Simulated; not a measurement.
Geometry relaxation of GaAs (part 2 of 2)

The same run, continued: GaAs (slab, 6 atoms in the cell); DFT PBEsol, scalar-relativistic, plane waves, PAW, no spin polarisation; cutoff 420 eV, 7×7×1 k-mesh, Gaussian smearing of 0.05 eV. The structure derives from an entry of the Crystallography Open Database. The input holds or restrains some coordinates. It belongs to a series of runs on one base structure; here: clean slab, lower half held.

Geometry of the input (Å; fractional positions):
```
4.0010  0.0000  0.0000
0.0000  4.0010  0.0000
0.0000  0.0000  24.0728
As 0.0000  0.5000  0.3531
Ga 0.5000  0.5000  0.4119
As 0.5000  0.0000  0.4706
Ga 0.0000  0.0000  0.5294
As 0.0000  0.5000  0.5881
Ga 0.5000  0.5000  0.6469
```

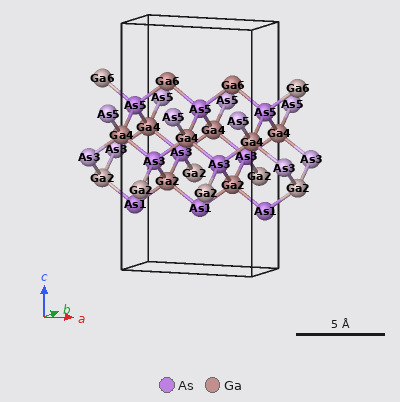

**Figure 1.** The geometry at step 2 of the log (ball-and-stick view of the 2 × 1 repeat of the cell, with the vacuum cut short, seen slightly off an axis; neighbours outside the cell are drawn fainter; atoms are numbered from 1 in the order of the input).

```
WARN: The output density's exchange-correlation potential varies sharply where the density is thin. Do not read a vacuum level from v_tot or v_xc, or from such a field of the output density. On a cell that repeats whose density bears no net charge and no dipole along the vacuum's axis use v_es (v_loc + v_h of the components); under efield.dipole_correction with no amplitude use v_es + v_field, which holds any external_charges[].barrier, or the levels of the report's work_function block, which leave it out; under a non-zero efield.amplitude the vacuum is tilted and has no level; on a cell that repeats and bears such a dipole with no correction it is tilted too, and efield.dipole_correction with no amplitude gives each side of its ramp a level where efield: is served; in a cell that repeats whose density bears a net charge (total_charge, or a fill off its count) it is curved and has none; of a slab under crystal.periodic whose density bears no net charge use v_es, which has a level on each side, short of where the two are joined; of another it falls or rises all the way out and has none; of a slab beside external_charges read slab_vacuum_level instead, which it has where they leave it neutral. The grid or the basis barely resolves most such structure, and the values can differ between equally converged runs; as a rule a tighter scf.convergence.dr2_threshold does not remove it. Where the density itself ripples (under the LDA too) a higher basis.ecutwfc lessens it. The files hold the spikes' plane waves up to the density's cutoff. Files: v_tot_of_output_density and the like, and their columns of v_z.tsv (output.write_potential); v_xc_of_output_density and the like, and their columns of v_comp_z.tsv (output.write_potential_components). Measured: with its Gaussian average of σ = 0.25 Å subtracted twice, the exchange-correlation potential is over 0.1 eV at 8 of the grid points where the equally averaged density (valence and model cores) is under 1e-3 e/Å³, and 0.124 eV at the most among them, at an averaged density of 9.3e-4 e/Å³. The input density's (outcome.potential() and, of a run that writes arrays, v_tot and v_xc) is over 0.1 eV, so measured, at 12 points of its own thin density, 0.205 eV at the most. See output.write_potential in the manual, Limitations
SCF converged after 7 iterations
Free energy (F): -25667.194129 eV
Harris-Foulkes:  -25667.194129 eV  (|F-HF|=4.56e-8)
Internal energy: -25667.183981 eV  (E = F + TS)
E sigma→0 (E₀):  -25667.189055 eV
Entropy (-TS):   -0.010148 eV (-1.691 meV/atom)
Fermi energy:    -0.548361 eV
Dipole field:    D = 0.053675 V/Å  (p = 0.114309 e·Å, saw-weighted, corrected)
Work function:   Φ+ = 4.5156 eV   Φ− = 5.8077 eV
Levels:          The Fermi level and band energies are counted from a zero that moves with the ramp; work functions are not
--- Per-component energies (eV) ---
  E_band       = -1647.093659
  E_kinetic    = 652.364592
  E_local      = -79025.379536  (includes V_loc(G=0)·N_el)
  E_nonlocal   = -731.866033
  E_hartree    = 39197.364526
  E_xc         = -438.805581
  E_vxc        = -407.790349  (∫ρ·V_xc dr)
  E_paw        = -11220.851224  (= ΣΔE_a)
  E_vpaw       = -529.309266  (= ΣTr[D̂ρ^β])
  E_aug_tail   = -0.000339  (compensation charges beyond the density's cutoff)
  E_efield     = 0.003068  (sawtooth field / dipole correction)
  E_vefield    = 0.206987  (∫n·V_field dr)
  E_ewald      = 25894.498327
  E_core_change = 5.488220  (= ΣΔE_core)
  E_smearing   = -0.010148  (= −TS)
  E_closure    = -0.000000  (closes the sum)
  Σ components = -25667.194129   (vs F -25667.194129, Δ=0.00e0)
--- Forces (eV/Å), atoms counted from 1 ---
  atom   1  As     0.00000000     0.00000000     0.26527461
  atom   2  Ga     0.00000000     0.00000000    -0.54424979
  atom   3  As     0.00000000     0.00000000     0.27538056
  atom   4  Ga     0.00000000     0.00000000     0.00821145
  atom   5  As     0.00000000     0.00000000    -0.00998879
  atom   6  Ga     0.00000000     0.00000000     0.00537544
  max |Σ_I F_I| component: 3.47e-6 eV/Å
--- Band table (eV; the first three rows and the last of 16) ---
  k-point 0: bands = ["-35.8028", "-35.8024", "-35.7794", "-35.7352", "-35.7274", "-35.7174", "-35.7125", "-35.6994", "-35.6895", "-35.6855", "-35.3562", "-35.3222", "-35.3081", "-35.2130", "-35.2056", "-15.3816", "-15.3053", "-15.2912", "-15.2882", "-15.2558", "-15.2214", "-15.2112", "-15.1980", "-15.1686", "-15.1431", "-14.7960", "-14.7511", "-14.6931", "-14.6755", "-14.6348", "-12.8202", "-11.7993", "-10.4309", "-6.6359", "-4.5797", "-2.7545", "-2.7063", "-2.1758", "-1.6937", "-1.5659", "-0.6091", "-0.1174", "0.5932", "1.1846", "1.3957", "1.9260", "2.1282", "2.7979", "3.1982", "3.9278", "4.0198"]
  k-point 1: bands = ["-35.8027", "-35.8025", "-35.7794", "-35.7350", "-35.7275", "-35.7174", "-35.7125", "-35.6994", "-35.6893", "-35.6856", "-35.3560", "-35.3223", "-35.3081", "-35.2130", "-35.2056", "-15.3802", "-15.3164", "-15.2877", "-15.2823", "-15.2544", "-15.2236", "-15.2128", "-15.1990", "-15.1682", "-15.1427", "-14.7992", "-14.7510", "-14.6927", "-14.6746", "-14.6366", "-12.6743", "-11.6973", "-10.4197", "-6.5558", "-4.8878", "-3.2380", "-3.0630", "-2.6316", "-1.6250", "-1.2070", "-0.6301", "-0.5613", "0.3085", "1.4113", "1.6864", "2.0638", "2.6388", "2.9166", "3.5935", "4.0834", "4.1321"]
  k-point 2: bands = ["-35.8027", "-35.8024", "-35.7794", "-35.7347", "-35.7276", "-35.7174", "-35.7124", "-35.6996", "-35.6887", "-35.6857", "-35.3555", "-35.3224", "-35.3082", "-35.2130", "-35.2056", "-15.3814", "-15.3280", "-15.2866", "-15.2711", "-15.2515", "-15.2283", "-15.2159", "-15.2012", "-15.1673", "-15.1419", "-14.8117", "-14.7441", "-14.6919", "-14.6729", "-14.6405", "-12.2698", "-11.4590", "-10.4466", "-6.4644", "-5.6106", "-4.5563", "-3.2438", "-2.2927", "-1.4785", "-1.3980", "-0.9394", "-0.7214", "-0.2835", "0.8813", "1.8519", "2.1233", "2.5674", "4.3653", "4.4100", "4.5473", "5.0091"]
  k-point 15: bands = ["-35.8028", "-35.8020", "-35.7797", "-35.7332", "-35.7280", "-35.7178", "-35.7113", "-35.6998", "-35.6879", "-35.6861", "-35.3547", "-35.3227", "-35.3083", "-35.2134", "-35.2046", "-15.3862", "-15.3566", "-15.2708", "-15.2529", "-15.2391", "-15.2375", "-15.2160", "-15.2105", "-15.1980", "-15.1155", "-14.8060", "-14.7466", "-14.7055", "-14.6559", "-14.6406", "-10.8707", "-10.7268", "-9.7095", "-7.1164", "-6.5815", "-6.2353", "-3.8202", "-3.6591", "-3.1684", "-2.8998", "-1.4191", "-1.2376", "-0.7872", "-0.0761", "2.1036", "2.3390", "3.0636", "3.1209", "4.4818", "4.9547", "5.5040"]
--- Relaxed structure (3 steps of the walk, 3 accepted, 0 SCFs on fresh bases) ---
  F+E_penalty+E_count = -25667.19412904 eV   max|allowed force component| = 9.989e-3 eV/Å
  atoms:
    - { symbol: As, position: [0.0, 0.5, 0.3530949675000001] }
    - { symbol: Ga, position: [0.5, 0.5, 0.41185698049999997] }
    - { symbol: As, position: [0.5, 0.0, 0.47061899349999997] }
    - { symbol: Ga, position: [0.0, 0.0, 0.5280847065664471] }
    - { symbol: As, position: [0.0, 0.5, 0.5884304783830243] }
    - { symbol: Ga, position: [0.5, 0.5, 0.6494729278703218] }
```

### Trajectory as extended XYZ (Å, eV, eV/Å), 3 frames, from step=1 to step=3
```
6
Lattice="4.0010 0.0000 0.0000 0.0000 4.0010 0.0000 0.0000 0.0000 24.0728" Properties=species:S:1:pos:R:3:forces:R:3 step=1 energy=-25667.17852
As    0.0000    2.0005    8.5000    0.0000   0.0000   0.2632
Ga    2.0005    2.0005    9.9146    0.0000   0.0000  -0.5288
As    2.0005    0.0000   11.3291    0.0000   0.0000   0.4347
Ga    0.0000    0.0000   12.7437    0.0000   0.0000  -0.4125
As    0.0000    2.0005   14.1583    0.0000   0.0000  -0.0613
Ga    2.0005    2.0005   15.5728    0.0000   0.0000   0.3049
6
Lattice="4.0010 0.0000 0.0000 0.0000 4.0010 0.0000 0.0000 0.0000 24.0728" Properties=species:S:1:pos:R:3:forces:R:3 step=2 energy=-25667.19405
As    0.0000    2.0005    8.5000    0.0000   0.0000   0.2652
Ga    2.0005    2.0005    9.9146    0.0000   0.0000  -0.5445
As    2.0005    0.0000   11.3291    0.0000   0.0000   0.2887
Ga    0.0000    0.0000   12.7141    0.0000   0.0000   0.0038
As    0.0000    2.0005   14.1691    0.0000   0.0000  -0.0325
Ga    2.0005    2.0005   15.6347    0.0000   0.0000   0.0194
6
Lattice="4.0010 0.0000 0.0000 0.0000 4.0010 0.0000 0.0000 0.0000 24.0728" Properties=species:S:1:pos:R:3:forces:R:3 step=3 energy=-25667.19413
As    0.0000    2.0005    8.5000    0.0000   0.0000   0.2653
Ga    2.0005    2.0005    9.9146    0.0000   0.0000  -0.5443
As    2.0005    0.0000   11.3291    0.0000   0.0000   0.2754
Ga    0.0000    0.0000   12.7125    0.0000   0.0000   0.0082
As    0.0000    2.0005   14.1652    0.0000   0.0000  -0.0100
Ga    2.0005    2.0005   15.6347    0.0000   0.0000   0.0054
```

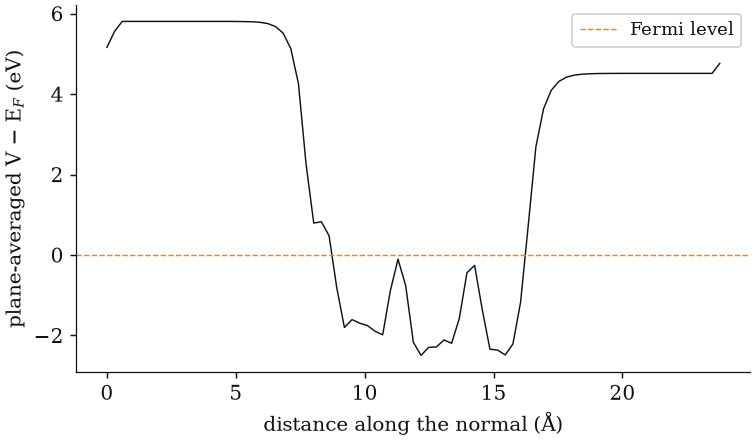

**Figure 2.** Plane average of the electrostatic potential energy of an electron across the cell, from the Fermi level. The vacuum level lies 4.52 eV above the Fermi level on the upper side and 5.81 eV on the lower.

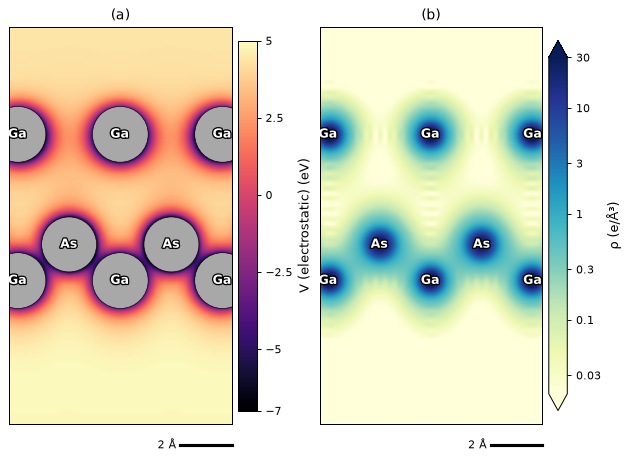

**Figure 3.** (a) electrostatic potential (local pseudopotential plus Hartree) felt by an electron; (b) valence pseudo-density on the (100) plane of the calculation cell, a cut from vacuum to vacuum. Grey discs, where drawn, cover atomic cores. The section cuts through Ga and As sites. Ga–As (2.45 Å): ρ at the midpoint is about 0.48 e/Å³. Ga–As (2.45 Å): the density is about 0.48 e/Å³ at the midpoint. The density dies away to nearly zero in the vacuum. The fields are those of the smooth PAW valence density.

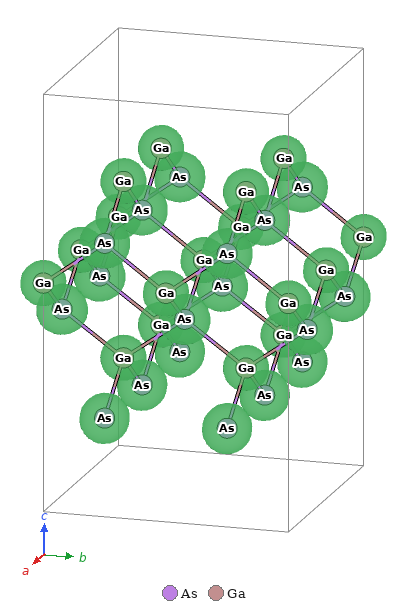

**Figure 4.** Isosurface of the valence electron density at 1 e/Å³ (green), seen slightly off an axis. Sticks mark near contacts. At this value the density breaks into separate islands; it holds about 70 % of the electrons treated as valence (semicore included). It is pinched off along the Ga–As (2.43 Å) and Ga–As (2.47 Å) contacts. On the grid the lowest density along these lines, outside the cores, is 0.49 e/Å³ (Ga–As, 2.43 Å) and 0.44 e/Å³ (Ga–As, 2.47 Å).

### Results in brief

| quantity | value |
| --- | --- |
| outcome | converged under the restraints of the input |
| electrons treated | 84 |
| free energy | −25667.1941 eV |
| work function, top face | 4.52 eV |
| work function, bottom face | 5.81 eV |
| Fermi energy | −0.548 eV |
| gap on the k-point mesh | none (metallic) |
| final volume | 385.36 Å³ |
| work function (upper face) | 4.52 eV |
| largest force (length of the vector) at the end, held atoms and coordinates included | 0.544 eV/Å |
| hardware | 2 threads of Arm Neoverse V1, 24 GiB of memory available, shared host |
| wall time | 62 s (CPU time 2 min) |
| peak memory | 0.69 GiB |

### Notes

The program warns: the exchange-correlation potential is rough where the density is thin.
